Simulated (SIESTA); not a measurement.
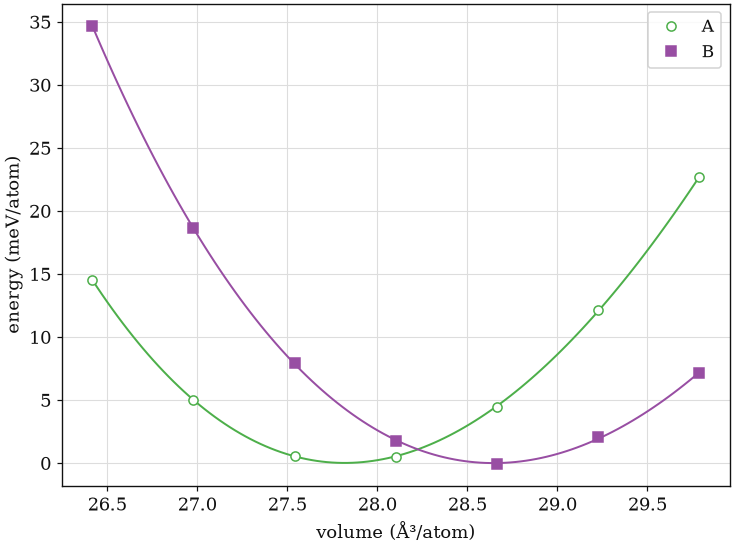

The figure compares two calculations of the energy against volume, each curve from its own zero. The first is for CdSe, space group P6_3mc (No. 186).

The cell holds 4 atoms.

Computed with SIESTA 5.4.2: DFT in numerical atomic orbitals with pseudopotentials, no spin polarisation; energies at scaled volumes of the given cell, shape and fractions fixed, counted from the fit's minimum, third-order Birch-Murnaghan fit. Level: PBEsol with D3(BJ).

- k mesh: 7×7×4
- occupations: Fermi–Dirac
- smearing width: 0.05 eV
- potentials: PseudoDojo 0.4 standard, converted to PSML
- program settings: basis DZP, mesh cutoff 800 Ry

In the second, the level changes from PBEsol with D3(BJ) to PBEsol.

Q: Which of A and B is the second calculation, and what did the change do?

A: B. The equilibrium volume rises from 27.82 to 28.65 Å³/atom (+3.0 %) and the bulk modulus falls from 59.6 to 54.7 GPa (−8.2 %).

For both, limits of the calculation: mulliken charges of long orbitals; the atomic fractions, and in a volume scan the shape, are frozen while scaling, which makes layered, chain and framework solids too stiff.

V0 and the bulk modulus come from third-order Birch–Murnaghan fits.

Wall time of the runs with 4 atoms in the input: PBEsol single point (7 runs), 41 to 56 s each; PBEsol+D3(BJ) single point (7 runs), 41 to 56 s each; PBEsol equation of state, 5.7 min; PBEsol+D3(BJ) equation of state, 5.7 min. They ran on one thread of Arm Neoverse V1. This isn't a like-for-like benchmark. The hosts were shared with other jobs.
